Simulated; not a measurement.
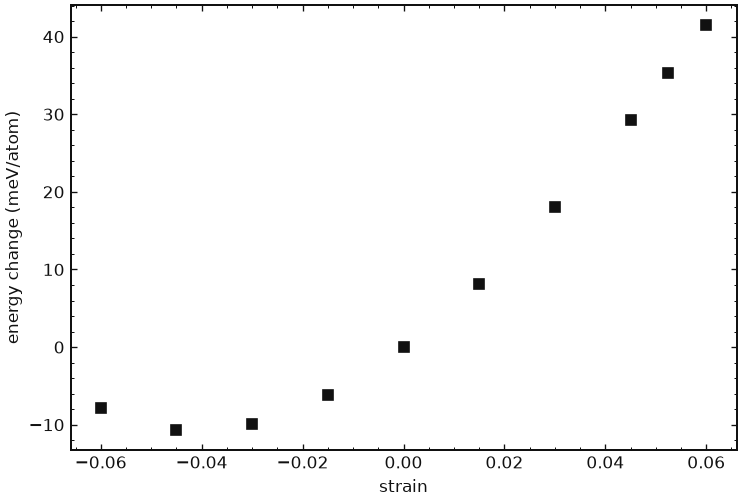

The picture above shows the energy change against strain.

How it was computed, with an electronic-structure code: homogeneous strain of a crystal along one Voigt pattern with engineering shear, fractional coordinates fixed, by plane-wave density functional theory with PAW datasets, free energies less that of the undisturbed cell, pressure positive in compression; scalar-relativistic. Level: LDA, no spin polarisation.

For which of these solids was it computed?
A. CsCaBr₃, Pm-3m (No. 221), 37.2 Å³/atom, strain pattern [0, 1, 0, 0, 0, 0]
B. Na₂HgO₂, I4/mmm (No. 139), 15.6 Å³/atom, strain pattern [1, 1, 0, 0, 0, 0]
C. YSb, Fm-3m (No. 225), 29.6 Å³/atom, strain pattern [1, -1, 0, 0, 0, 0]

A, CsCaBr₃: energy change from −10.63 meV/atom to 41.50 meV/atom. The others give: YSb, energy change from 0 meV/atom to 636 meV/atom; Na₂HgO₂, energy change from −12.50 meV/atom to 61.49 meV/atom.

For CsCaBr₃, limits of the calculation: reference crystal is not relaxed.

For Na₂HgO₂, limits of the calculation: reference crystal is not relaxed.

For YSb, limits of the calculation: reference crystal is not relaxed.

Run times: 23 of the runs behind this (LDA single point; inputs of 2 to 5 atoms) took 2.9 to 17 s of wall time each (median 11 s), on one thread (processor not recorded). The program was a development build.
